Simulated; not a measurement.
The coordinates of a crystal:

```xyz
4
Lattice="4.1959 0.0000 0.0000 -2.0980 3.6338 0.0000 0.0000 0.0000 6.9182" Properties=species:S:1:pos:R:3 pbc="T T T"
Al    2.0980    1.2113    3.4556
In    0.0000    2.4225    0.0217
As    2.0980    1.2113    5.9372
As    0.0000    2.4225    2.6993
```

### What crystal do these data define?

The structure is one of AlInAs$_{2}$. The structure has P3m1 (No. 156) symmetry and a primitive hexagonal lattice. The cell holds 4 atoms (1 Al, 1 In, 2 As), Z = 1. Around each Al lie four As in a tetrahedral arrangement at 2.48 to 2.54 Å. Each In atom has four As in a tetrahedral arrangement at 2.62 to 2.68 Å around it. As takes two kinds of site: 1c with three In and one Al in a tetrahedral arrangement (2.62 Å to In, 2.48 Å to Al); 1b with three Al and one In in a tetrahedral arrangement (2.54 Å to Al, 2.68 Å to In). The bonds build a three-dimensional framework.

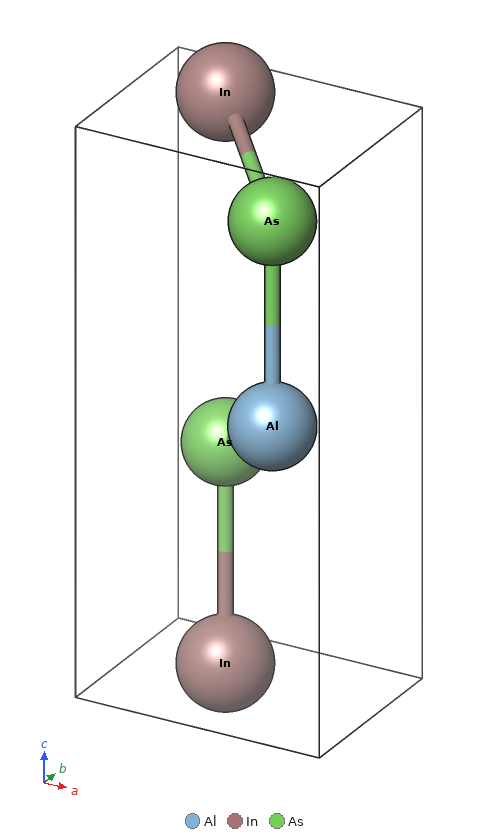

Shown here is a ball-and-stick view of the crystal, taken slightly off an axis. The conventional unit cell is drawn as a box.

The initial geometry was a structure listed in the Materials Project, with elements exchanged, so it need not be a known form of the compound. Earlier steps of the study may have refined or changed the cell and positions. It was set up as input for a calculation with the program.

The run behind this (12 atoms in its input, 3 SCF iterations) was stopped at its time limit after 2.4 min of wall time on 2 threads of Arm Neoverse V1, with a peak memory of 0.97 GiB. Command: `dft run input.yaml --threads 2 --pin off --max-ram 5120MiB --backend cpu --events-out ev --progress --plain --runs-dir out`. The host was shared, and the program was a development build.
